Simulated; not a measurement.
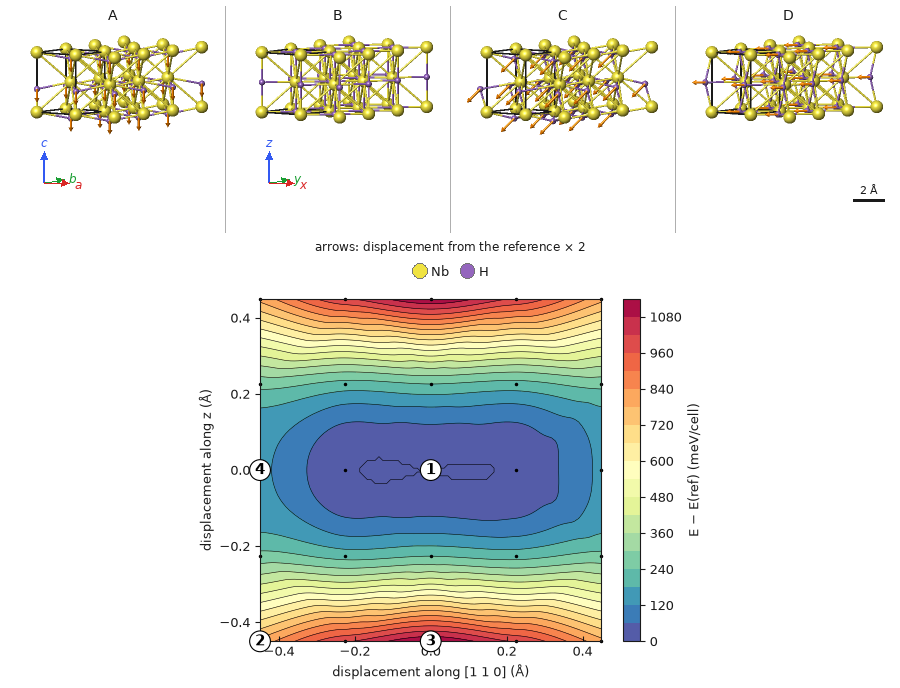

A scan of crystalline NbH (I4/mmm): the H atom (one in each cell of 2 atoms) is moved over the plane of the Cartesian directions [1 1 0] and z, all else fixed. The map is interpolated between the computed points (dots). The frames are shuffled; each belongs to one numbered point. Style: ball-and-stick. Shown: the conventional cell (2 times the calculation's cell), repeated 2 × 3 × 1 with one cell outlined, nearly along the normal of the scanned plane. Orange arrows: displacements from the reference. Lengths and directions refer to the drawn axes.

The calculation used DFT PBEsol, scalar-relativistic, plane waves, PAW. Set-up: plane-wave cutoff 420 eV; k-point mesh 20 × 20 × 20; occupations gaussian; smearing width 0.15 eV; no spin polarisation. Energies (free energies at the smearing named) are counted from the cell as listed in its source, which wasn't relaxed.

Question: Which frame belongs to which numbered point?

Answer: Point 1 is frame B, at (0.000, 0.000) and 0 meV/cell; 2 is frame C, at (−0.450, −0.450) and 801 meV/cell; 3 is frame A, at (0.000, −0.450) and 1131 meV/cell; 4 is frame D, at (−0.450, 0.000) and 134 meV/cell. In pairs of (displacement along [1 1 0] (Å); displacement along z (Å)): the lowest computed point lies at (0.000, 0.000) (0 meV/cell), the highest at (0.000, −0.450), (0.000, 0.450) (1131 meV/cell).  Over the ranges scanned the energy rises more along the second axis, the displacement along z.

Time and hardware: 9 of the runs behind this (PBEsol single point; inputs of 2 atoms) took 2.3 to 11 s of wall time each (median 5.7 s), on one thread (processor not recorded). The program was a development build.
